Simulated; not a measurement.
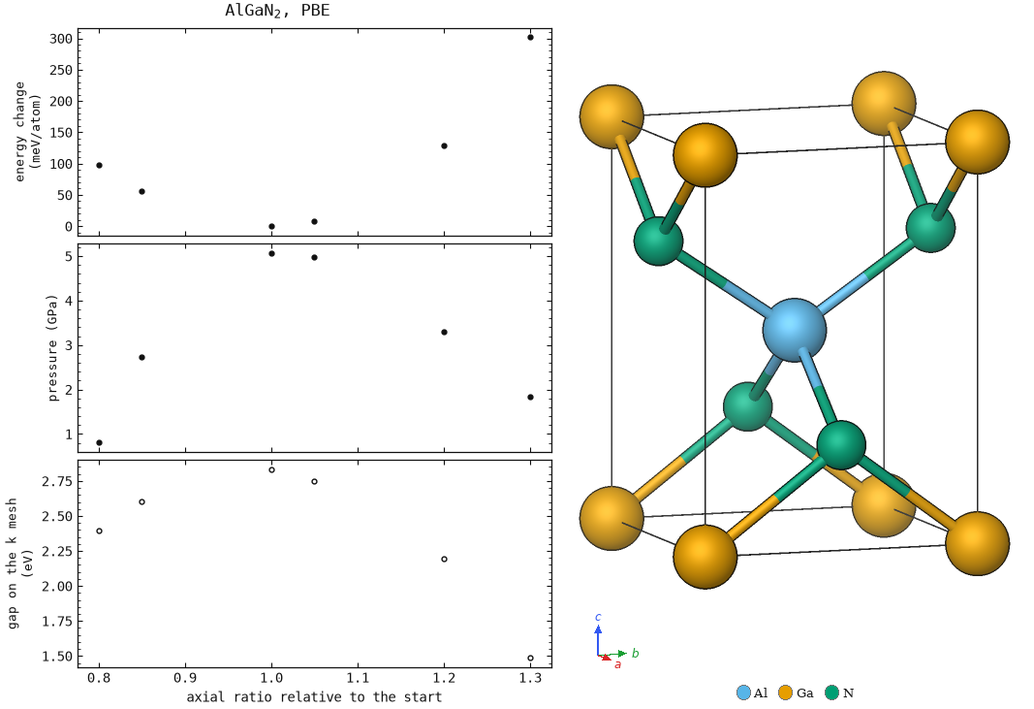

The picture above shows the energy change, pressure and gap on the k mesh against relative axial ratio for AlGaN₂, space group P-4m2 (No. 115). The cell is drawn beside the plot.

The given structure:
```yaml
crystal:
  lattice:
    - [3.14088, 0.00000, 0.00000]
    - [0.00000, 3.14088, 0.00000]
    - [0.00000, 0.00000, 4.42384]
  atoms:
    - { symbol: Al, position: [0.50000, 0.50000, 0.50000] }
    - { symbol: Ga, position: [0.00000, 0.00000, 0.00000] }
    - { symbol: N, position: [0.50000, 0.00000, 0.73826] }
    - { symbol: N, position: [0.00000, 0.50000, 0.26174] }
```

How it was computed, with an electronic-structure code: deformation of a crystal at fixed volume, lengths along the axis scaled against those across it, fractional coordinates fixed, by plane-wave density functional theory with PAW datasets, free energies less that of the undisturbed cell, pressure positive in compression; scalar-relativistic. Level: PBE, no spin polarisation.

| setting | value |
| --- | --- |
| wave cutoff | 420 eV |
| k mesh | 8×8×6 |
| occupations | Gaussian |
| smearing width | 0.05 eV |
| k shift | (0, 0, 0) (mesh steps) |
| start | as given |
| path | tetragonal |
| axis direction | (0, 0, 1) (Cartesian unit vector) |

The points at relative axial ratio 0.92, 0.96 and 1.10 are left out of the plot. What values does the calculation give there?

```tsv
axial ratio relative to the start	energy change (meV/atom)	pressure (GPa)	gap on the k mesh (eV)
0.92	17	4.385	2.839
0.96	4	4.872	2.879
1.10	31	4.591	2.627
```

Caveats: reference crystal is not relaxed; the atomic fractions, and in a volume scan the shape, are frozen while scaling, which makes layered, chain and framework solids too stiff.

Run times: 9 of the runs behind this (PBE single point; inputs of 4 atoms) took 2 to 2.7 s of wall time each (median 2.1 s), on one thread (processor not recorded). Launch command: `dft run input.yaml --threads 1 --pin off --max-ram 1228MiB --backend cpu --events-out ev --progress --plain --runs-dir out`. The program was a development build.
